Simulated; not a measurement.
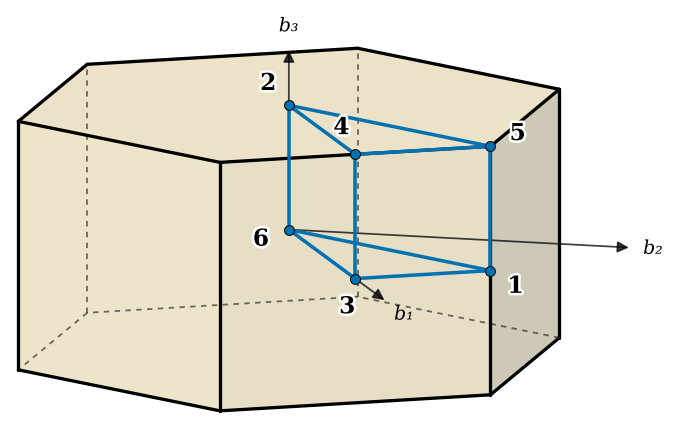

Crystal: MgBr2, the input geometry of an electronic-structure calculation (not necessarily at equilibrium). The first Brillouin zone of a primitive hexagonal lattice (hP; extended symbol hP2) is drawn with its special points numbered. Symmetry computed with spglib at a tolerance of 0.002 Å; standard conventional cell.

a = 3.857 Å, b = 3.857 Å, c = 6.402 Å, α = 90.00°, β = 90.00°, γ = 120.00°.

Labels and path follow the convention of Hinuma et al. (2017), as computed by seekpath; the arrows show the directions of the reciprocal primitive vectors b₁, b₂, b₃, in which coordinates are given.

> Which special point is each number?

| no. | label | coordinates |
| --- | --- | --- |
| 1 | K | (1/3, 1/3, 0) |
| 2 | A | (0, 0, 1/2) |
| 3 | M | (1/2, 0, 0) |
| 4 | L | (1/2, 0, 1/2) |
| 5 | H | (1/3, 1/3, 1/2) |
| 6 | Γ | (0, 0, 0) |

Run time: the run behind this (3 atoms in its input) took 25 s on one thread (processor not recorded). The program was a development build.
